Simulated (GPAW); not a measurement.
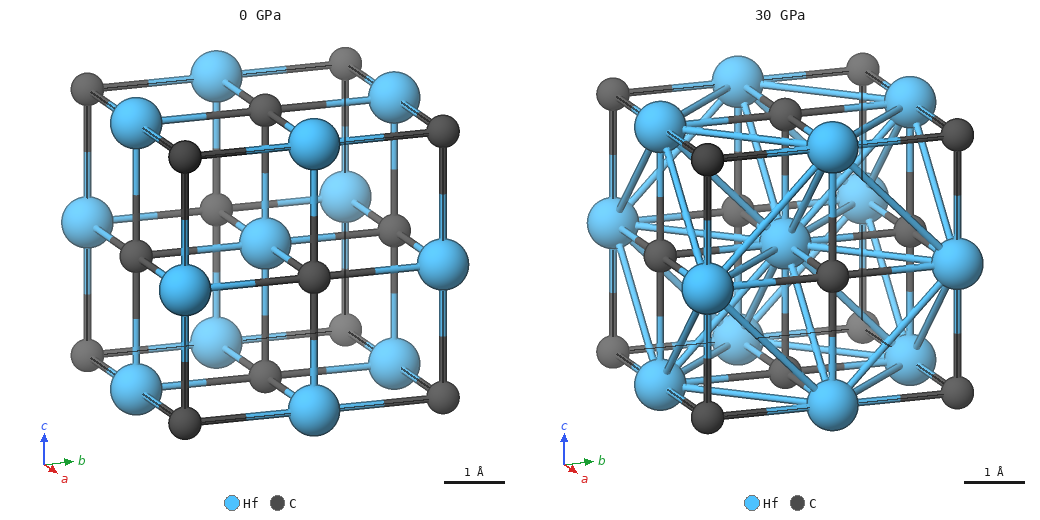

HfC, rock salt (NaCl type), space group Fm-3m (No. 225), relaxed (cell and atoms) under a series of hydrostatic pressures; the conventional cell is drawn at the lowest and the highest, to one scale (sticks follow a distance rule). The start was a structure as deposited in the Crystallography Open Database.

Alike in all runs: GPAW 26.7.0; functional PBEsol; potentials PAW data sets generated in the run's folder for this functional; cutoff 800 eV; k mesh 10 × 10 × 10 on the run's cell of 2 atoms; occupations fermi-dirac, width 0.05 eV; no spin polarisation; no spin-orbit coupling.

| pressure (GPa) | volume (Å³/atom) | a (Å) |
| --- | --- | --- |
| 0.1 | 12.293 | 4.616 |
| 2.1 | 12.195 | 4.604 |
| 5.3 | 12.054 | 4.586 |
| 10.0 | ? | ? |
| 19.9 | 11.482 | 4.512 |
| 29.9 | 11.160 | 4.469 |

### Fit a third-order Birch-Murnaghan equation to the rows given and use it to fill in the volume that is left out.

The fit gives V0 = 12.30 Å³/atom, B0 = 254 GPa and B0′ = 4.0, which puts the volume at 10.0 GPa at 11.86 Å³/atom. The run gave volume 11.855 Å³/atom; a 4.560 Å.

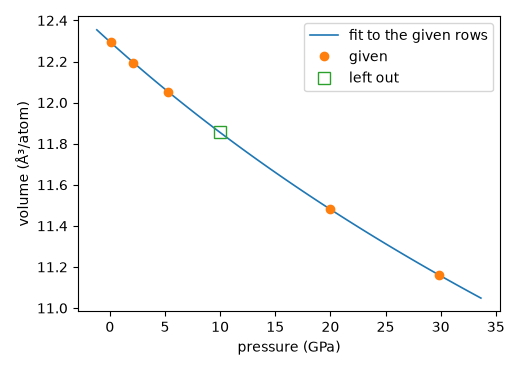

Volume against pressure, with the fit. The structure was kept in its own symmetry, so a change to another phase within this range wouldn't be seen.

Caveat: later steps reuse the first step's grids; spin-orbit coupling is left out, which matters for Hf, if less for volumes and forces than for levels.

Time and hardware: 6 timed runs behind this (PBEsol cell relaxation; inputs of 2 atoms) needed 1.7 to 2.4 min of wall time each (median 1.9 min), on one thread of Intel Xeon Platinum 8259CL (Skylake/Cascade Lake). The hosts were shared with other jobs.
